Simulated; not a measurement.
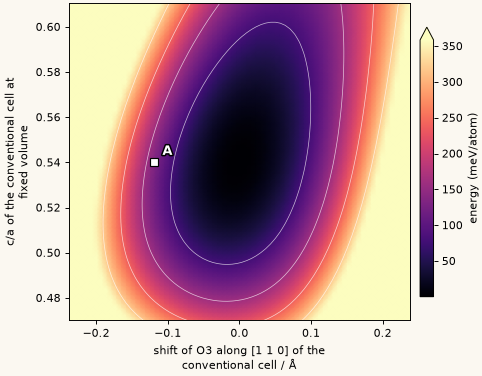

WO2 (P4_2/mnm, No. 136; 6 atoms in the cell). The energy is mapped over a free internal coordinate and the cell. The first coordinate is: shift of O3 along [1 1 0] of the conventional cell, Cartesian (0.71 0.71 0), its symmetry partners moved as symmetry demands (measured in the relaxed cell); the second: c/a of the conventional cell at fixed volume. Nothing is relaxed (all other coordinates fixed). The grid has 9 × 9 points. Points are written as (first, second). All energies are given in meV/atom relative to the lowest grid point. The runs have no spin polarisation; a magnetic state may lie lower. Computed with DFT PBE, scalar-relativistic, plane waves, PAW. Settings: cutoff 520 eV, k-mesh 8×8×14 in the order of the run's cell vectors, gaussian smearing 0.15 eV, no spin polarisation.

The picture shows a smooth colour map with a few white contour lines, one colour for all values above the top of the scale, the point A. Between grid points the surface is interpolated.

Q: Which way does the force act at A, and how strong is it?

A: A, at (−0.119 Å, 0.540), is not a stationary point. The computed force is 2300 meV/atom for each Å towards larger values of the first coordinate and 1500 meV/atom for each unit towards smaller values of the second coordinate.

PAW datasets: the set soft_1.

The run behind this (6 atoms in its input) took 14 min of wall time on 4 threads of Arm Neoverse N1. Launch command: `dft run input.yaml --threads 4 --pin off --max-ram 8192MiB --backend cpu --events-out ev --progress --plain --runs-dir out`. The host was shared, so the time is rough. The program was a development build.
